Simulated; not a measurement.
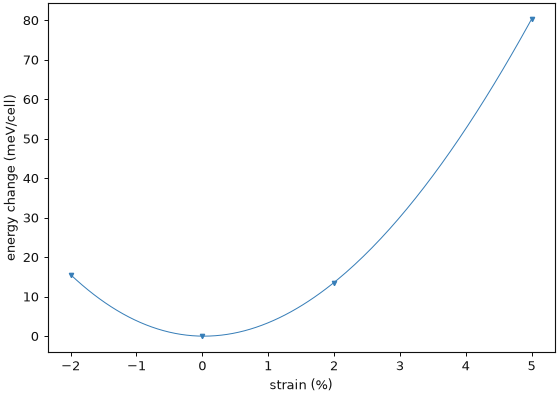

Method: a free-standing sheet under strain in its plane, atoms relaxed at each strain, energy counts from the given unstrained cell, the sheet is isolated along c, plane waves with PAW datasets, Γ-centred k mesh. Level: PBE with D3(BJ), collinear spin.

```
       setting     value
   wave cutoff    420 eV
        k mesh     8×8×1
   occupations  Gaussian
smearing width    0.1 eV
      boundary  isolated
   strain kind   along y
```

Structure:
```xyz
8
Lattice="5.9269 0.0000 0.0000 -2.9635 5.1925 0.0000 0.0000 0.0000 31.7708" Properties=species:S:1:pos:R:3 pbc="T T T"
Cl    1.0217    1.7879   14.4281
Cl   -1.9418    3.4046   14.4281
Cl    3.9143    0.0000   14.5660
Ti    0.0138    3.3555   15.8854
Ti    2.9772    1.8370   15.8854
Cl    2.0402    0.0000   17.2048
Cl   -0.9941    1.7879   17.3427
Cl    1.9694    3.4046   17.3427
```

**Figure.** Energy change against strain for TiCl₃ (a slab or sheet, periodic in two directions).

The energy rises on both sides of the starting structure, which is therefore a minimum along this path. The energy change is 15.59 meV/cell at strain −2 % and 80.28 meV/cell at 5 %; the lowest computed point is at strain 0 % (0.00 meV/cell).

Caveats: a crossing between the sampled k points may be missed; xc potential rough in thin density.

Input of one of the runs behind the figure:
```
crystal:
  lattice:
    - [5.9269110611, 0.0, 0.0]
    - [-2.9634555306, 5.2963438091, 0.0]
    - [0.0, 0.0, 31.7708374714]
  atoms:
    - { symbol: Cl, position: [0.3445379067, 0.3443158087, 0.4541311223] }
    - { symbol: Cl, position: [0.000222098, 0.6556841913, 0.4541311223] }
    - { symbol: Cl, position: [0.660426301, 0.0, 0.4584747462] }
    - { symbol: Ti, position: [0.3254370209, 0.6462171429, 0.5], spin: 0.81 }
    - { symbol: Ti, position: [0.679219878, 0.3537828571, 0.5], spin: 0.81 }
    - { symbol: Cl, position: [0.3442305979, 0.0, 0.5415252538] }
    - { symbol: Cl, position: [0.0044348009, 0.3443158087, 0.5458688777] }
    - { symbol: Cl, position: [0.6601189923, 0.6556841913, 0.5458688777] }
  periodic: [true, true, false]
basis:
  ecutwfc: 420
kpoints:
  mp_grid: { grid: [8, 8, 1] }
  band_path:
    path:
      - [0, 0, 0]
      - [0.5, 0, 0]
      - [0.5, 0.5, 0]
      - [0, 0.5, 0]
      - [0, 0, 0]
      - [0.5, 0.5, 0]
    npoints: 8
hamiltonian:
  xc: pbe
  dispersion: d3bj
scf:
  occupations: { method: gaussian, width: 0.1 }
output:
  forces: true
  stress: true
  eigenvalues: true
  populations: true
  write_density: true
  write_potential: true
  elf: true
  volumetric_format: npy
magnetization:
  spin_polarized: true
relax:
  adjacent_minimum: "off"
  f_tol: 0.01
  max_steps: 40
```

Launched with:
```bash
dft run input.yaml --threads 4 --pin off --max-ram 10240MiB --backend cpu --events-out ev --progress --plain --runs-dir out
```

Wall time of the runs with 8 atoms in the input: PBE+D3(BJ) relaxation (3 runs), 2.9 to 4.3 min each; PBE+D3(BJ) cell relaxation, 4.2 min. They ran on 4 threads of AMD EPYC 7R43 (Zen 3). This isn't a like-for-like benchmark. The hosts were shared, so the times are rough. The program was a development build.
